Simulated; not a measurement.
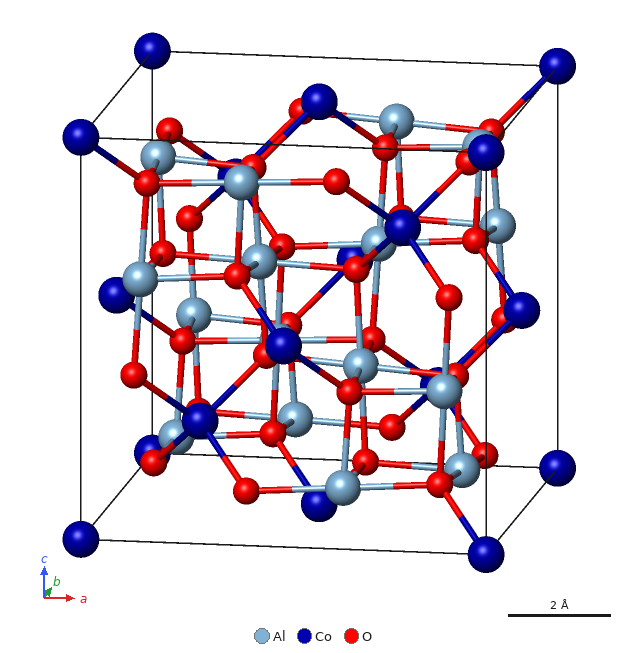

View slightly off an axis, drawn as a ball-and-stick model. The parallelepiped is the conventional unit cell.

The composition is Al2CoO4.

> What is the name of this structure type?

Spinel.

> What is Al bonded to?

Each Al has six O in a distorted octahedral arrangement at about 1.9 Å.

> What is the coordination of Co?

Four O in a tetrahedral arrangement at about 1.9 Å.

> What extended units do the bonds make?

The bonds build a three-dimensional framework.

Its origin is a structure listed in the Materials Project. The atoms were relaxed in a fixed cell with DFT, PBE, plane-wave PAW, scalar-relativistic.

At this level of theory the cell isn't at rest (compressed, at 7 GPa), so its distances can differ from those at equilibrium, the more so the softer the solid.

Time and hardware: a run of the calculation behind this (14 atoms in its input) needed 41 s of wall time on 4 threads of Arm Neoverse N1, with a peak memory of 0.71 GiB. The host was shared with other jobs. The program was a development build.
